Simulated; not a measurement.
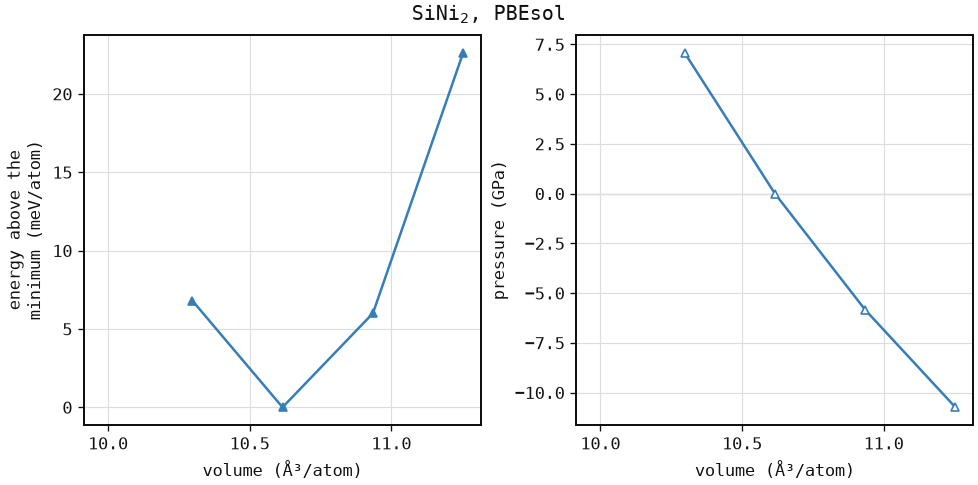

The figure shows the energy above the minimum and pressure against volume for SiNi₂, space group Pnma (No. 62).

Cell as given: a = 4.917 Å, b = 3.698 Å, c = 7.008 Å, α = 90.00°, β = 90.00°, γ = 90.00°; 12 atoms.

How it was computed, with an electronic-structure code: third-order Birch-Murnaghan fit to density functional energies at scaled volumes of the given relaxed cell, shape and atoms relaxed at each volume; energies count from the fitted minimum; plane waves with PAW datasets, Γ-centred k mesh. Level: PBEsol, no spin polarisation.

- wave cutoff: 420 eV
- k mesh: 8×10×6
- occupations: Gaussian
- smearing width: 0.1 eV

The point at volume 9.979 Å³/atom is left out of the plot. What does the calculation give there?

```json
{"volume (Å³/atom)": "9.979", "energy above the minimum (meV/atom)": "28.9", "pressure (GPa)": "15.51"}
```

Keep in mind: no spin polarisation, a magnetic state may lie lower.

Run times: 4 of the runs behind this (inputs of 12 atoms) needed 3.7 to 5.2 min of wall time each, on 2 threads of Intel Xeon Platinum 8259CL (Skylake/Cascade Lake). The hosts were shared, and the program was a development build.
